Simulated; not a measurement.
**Cu: 5 runs along one coordinate**

System: Cu (P6₃/mmc, 2 atoms in the cell).
Method: Kohn-Sham DFT of a periodic cell, PBEsol, all-electron LAPW, scalar-relativistic, no spin polarisation.

The 5 runs differ only in the geometry, by a strain of the cell at fixed fractional positions. Against run 3, the strain is εxy = η. The structure derives from a Materials Project entry.

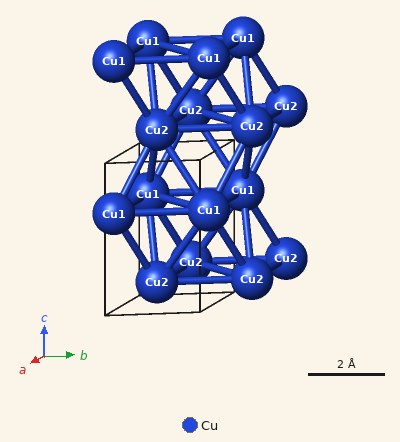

Figure 1. The structure of run 3 (ball-and-stick view of the cell of the calculation, repeated 2 × 2 × 2, seen slightly off an axis; atoms are numbered from 1 in the order of the input). An atom can appear more than once, as a periodic image.

### Input of run 3
```yaml
crystal:
  lattice:
    - [2.5340966698, 0.0, 0.0]
    - [-1.2670483349, 2.1945920917, 0.0]
    - [0.0, 0.0, 4.112571]
  atoms:
    - { symbol: Cu, position: [0.6666666667, 0.3333333333, 0.75] }
    - { symbol: Cu, position: [0.3333333333, 0.6666666667, 0.25] }
kpoints:
  mp_grid: { grid: [12, 12, 7] }
scf:
  occupations: { method: fermi_dirac, width: 0.05 }
hamiltonian:
  xc: pbesol
  pseudopotentials: { kind: all_electron, lapw: { basis_error: 0.001 } }
output:
  forces: true
  stress: true
  eigenvalues: true
```

Command:
```bash
dft run input.yaml --threads 1 --pin off --max-ram 3072MiB --backend cpu --events-out ev --progress --plain --runs-dir out
```

Lattice vectors (Å) and fractional positions of run 3:
```
   2.534097    0.000000    0.000000
  -1.267048    2.194592    0.000000
   0.000000    0.000000    4.112571
Cu  0.666667  0.333333  0.750000
Cu  0.333333  0.666667  0.250000
```

Run 4 differs from it as follows:
```diff
-    - [2.5340966698, 0.0, 0.0]
-    - [-1.2670483349, 2.1945920917, 0.0]
+    - [2.5340966698, 0.0253409667, 0.0]
+    - [-1.245102414, 2.1819216084, 0.0]
```

### Results, with one run withheld

| run | strain parameter η (%) | free energy per atom, from the lowest run given (meV) | pressure (GPa) |
| --- | --- | --- | --- |
| 1 | −2.0000 | 2.87 | −1.23 |
| 2 | −1.0000 | 0.69 | −1.38 |
| 3 | 0.0000 | 0.00 | −1.43 |
| 4 | 1.0000 | ? | ? |
| 5 | 2.0000 | 2.87 | −1.23 |

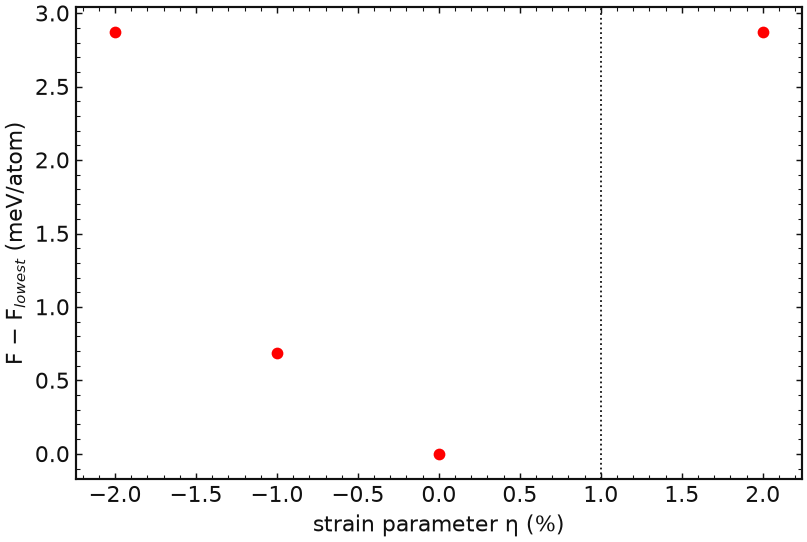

Figure 2. Free energy per atom of the runs given; the dotted line marks run 4.

What should run 4 give?

A quadratic polynomial in the coordinate, fitted to the 4 runs given, misses them by at most 0.02 meV per atom. With x = η + 0.2500, it reads F = 0.0325 − 0.358 x + 0.72 x² (meV per atom). At run 4 it gives 0.71 meV per atom, and the run itself gives 0.69. The fit has its minimum at η = −0.0014 %.

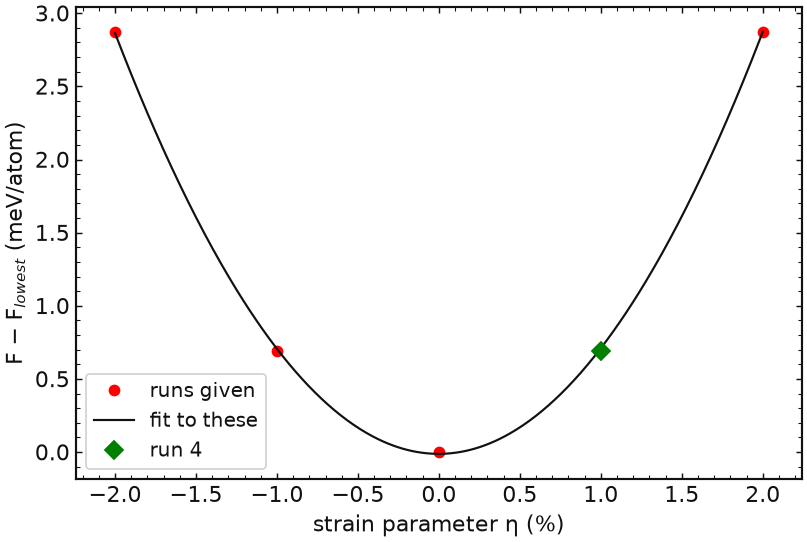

Figure 3. The fit and the withheld run.

### Output, shortened to warnings, some set-up lines, iterations and results (run 4)
```
Basis set: ecut = 306.87276582841986 eV, 287 PW (Γ), exchange–correlation at level 2
Symmetry: 4 space group operations
k-points: 296 of 1008
Initial density: superposition of atomic densities (chi_scale 0.1, normalization cell)
[...]
SCF iter   1: F=—  HF=-89997.763367 eV  |F-HF|=—  |Δ(HF+E_count)|=         —  Δρ=5.13e-2  dr2=2.80e-1  ethr=7.34e-4  ⟨swp⟩=2.3  Hψ=47548  notcnv=0
SCF iter   2: F=—  HF=-89999.318180 eV  |F-HF|=—  |Δ(HF+E_count)|=    1.55e0  Δρ=2.40e-2  dr2=4.71e-2  ethr=7.34e-4  ⟨swp⟩=3.0  Hψ=24719  notcnv=0
SCF iter   3: F=—  HF=-89995.935454 eV  |F-HF|=—  |Δ(HF+E_count)|=    3.38e0  Δρ=2.51e-3  dr2=1.02e-3  ethr=2.69e-6  ⟨swp⟩=2.0  Hψ=38032  notcnv=0
SCF iter   4: F=—  HF=-89995.778796 eV  |F-HF|=—  |Δ(HF+E_count)|=   1.57e-1  Δρ=5.61e-3  dr2=3.52e-3  ethr=2.69e-6  ⟨swp⟩=3.0  Hψ=23793  notcnv=0
SCF iter   5: F=—  HF=-89995.764178 eV  |F-HF|=—  |Δ(HF+E_count)|=   1.46e-2  Δρ=8.05e-4  dr2=7.55e-5  ethr=2.69e-6  ⟨swp⟩=3.0  Hψ=21931  notcnv=0
SCF iter   6: F=—  HF=-89995.764002 eV  |F-HF|=—  |Δ(HF+E_count)|=   1.76e-4  Δρ=2.92e-5  dr2=1.05e-7  ethr=1.99e-7  ⟨swp⟩=2.0  Hψ=19402  notcnv=0
SCF iter   7: F=-89995.764002 eV  HF=-89995.764002 eV  |F-HF|=3.25e-8  |Δ(HF+E_count)|=   6.81e-8  Δρ=2.12e-6  dr2=7.73e-10  ethr=2.77e-10  ⟨swp⟩=2.9  Hψ=21706  notcnv=0
SCF 1 converged in 7 iterations: F = -89995.764002 eV  dr2 = 7.73e-10
SCF converged after 7 iterations
Free energy (F): -89995.764002 eV
Harris-Foulkes:  -89995.764002 eV  (|F-HF|=3.25e-8)
Internal energy: -89995.755883 eV  (E = F + TS)
E sigma→0 (E₀):  -89995.759943 eV
Entropy (-TS):   -0.008119 eV (-4.060 meV/atom)
Fermi energy:    17.077393 eV
--- Per-component energies (eV) ---
  E_band       = -705.028659
  E_kinetic    = 91532.097478
  E_xc         = -3607.070866
  E_electrostatic = -177920.782495  (all electrons and nuclei)
  E_smearing   = -0.008119  (= −TS)
  E_closure    = 0.000000  (closes the sum)
  E_atoms      = -89987.119702  (free atoms, spherical and without spin; not in F)
  Σ components = -89995.764002   (vs F -89995.764002, Δ=0.00e0)
  Basis errors (estimates in eV, not in F): energy 2.1e-4 per atom: plane waves 2.1e-4 (1.0e-4 summed), levels above the bands 1.3e-65, relativity 1.8e-8, radial functions 3.6e-6, core shells 2.5e-11; eigenvalues (radial functions only) 5.2e-7; not estimated: angular momenta, meshes, grids; target …
--- Forces (eV/Å), atoms counted from 1 ---
  atom   1  Cu     0.03734092     0.00249275     0.00000000
  atom   2  Cu    -0.03734092    -0.00249275     0.00000000
  max |Σ_I F_I| component: 0.00e0 eV/Å
--- Stress (GPa, compression-positive) ---
       -1.560542      -1.022553       0.000000
       -1.022553      -1.527618       0.000000
        0.000000       0.000000      -1.063034
  P = ⅓ Tr σ = -1.3837 GPa (-13.837 kbar)
```

Run times: 5 timed runs behind this (PBEsol single point; inputs of 2 atoms) needed 31 s to 1.8 min of wall time each (median 1.8 min), on one thread of Intel Xeon at 2.5 GHz (Skylake/Cascade Lake). The hosts were shared, so the times are rough. The program was a development build.
